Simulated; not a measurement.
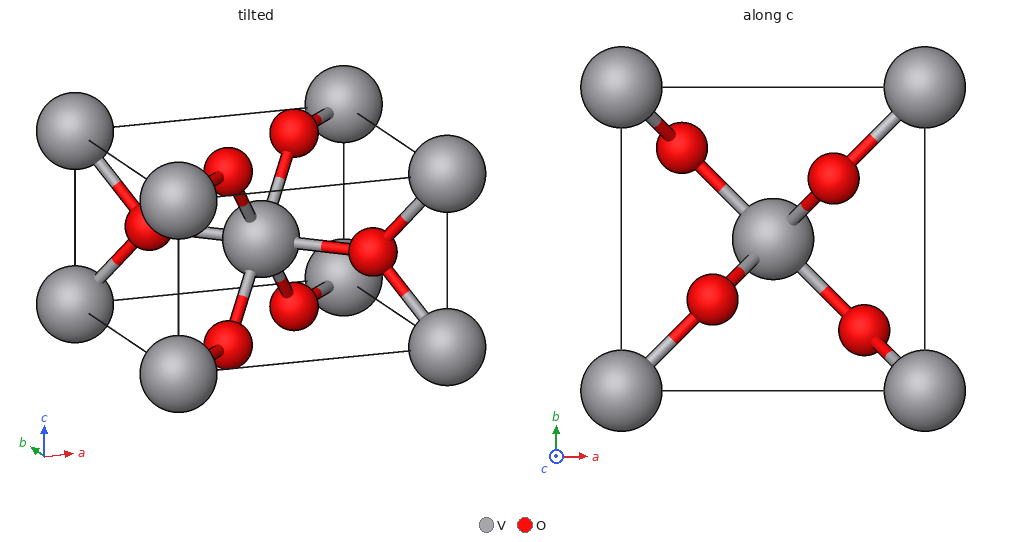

View slightly off an axis and along the c axis, drawn as a ball-and-stick model. Atoms at the boundary of the conventional unit cell (the box) are drawn once for each face, edge or corner they touch. Cell: a = 4.54 Å, b = 4.54 Å, c = 2.83 Å, α = 90.00°, β = 90.00°, γ = 90.00°.

Its origin is a measured structure from the Crystallography Open Database. Earlier steps of the study, as a rule a relaxation of our own, may have changed the cell and positions, so they can lie some per cent off the listed ones. It was run through an electronic-structure code as a DFT input.

**State composition, symmetry and coordination.**

Chemical formula VO2. Its lattice is primitive tetragonal, its space group P4_2/mnm (No. 136). Structure type: rutile. Atoms per cell: 6 (2 V, 4 O). V is coordinated by six O in an octahedral arrangement at about 1.9 Å. Each O has three V at about 1.9 Å. Some metal-metal contacts may not be counted. The bonds build a three-dimensional framework.

The numbers come from an electronic-structure code, DFT r2SCAN, scalar-relativistic, plane waves, PAW, using a 500 eV plane-wave basis, k-points on a 6×6×10 grid, Gaussian smearing of 0.05 eV, collinear spins.

**Which atoms carry magnetic moments in this run, and how do they order?**

The state reached is ferromagnetic. Sizes: V 0.9 μB; net moment 2.0 μB in the run's cell of 6 atoms.

**Does it come out as a metal, or with a gap?**

No gap: in this calculation bands cross the Fermi level.

**What does a Bader analysis give?**

V +2.20 e; O -1.10 e.

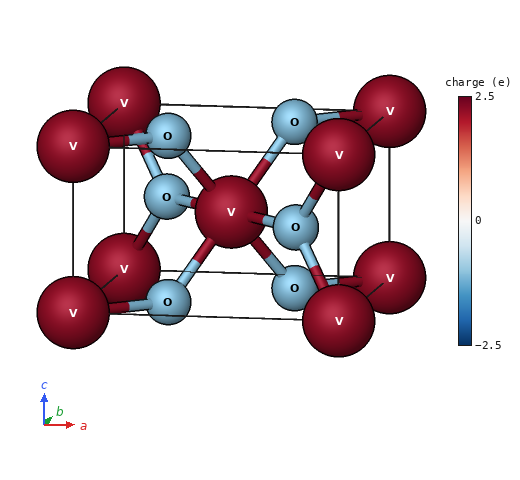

The atoms coloured by those charges. The run's cell of 6 atoms is drawn.

**Is the structure relaxed at this level of theory?**

Yes. All forces vanish to within 0.01 eV/Å. The pressure is 0.0 GPa, close to zero.

Timing: the run behind this (6 atoms in its input, 2 SCF iterations) needed 44 s on 4 threads of Arm Neoverse V1, with a peak memory of 0.73 GiB. Command: `dft run input.yaml --threads 4 --pin off --max-ram 7168MiB --backend cpu --events-out ev --progress --plain --runs-dir out`. The host was shared, so the time is rough. The program was a development build.
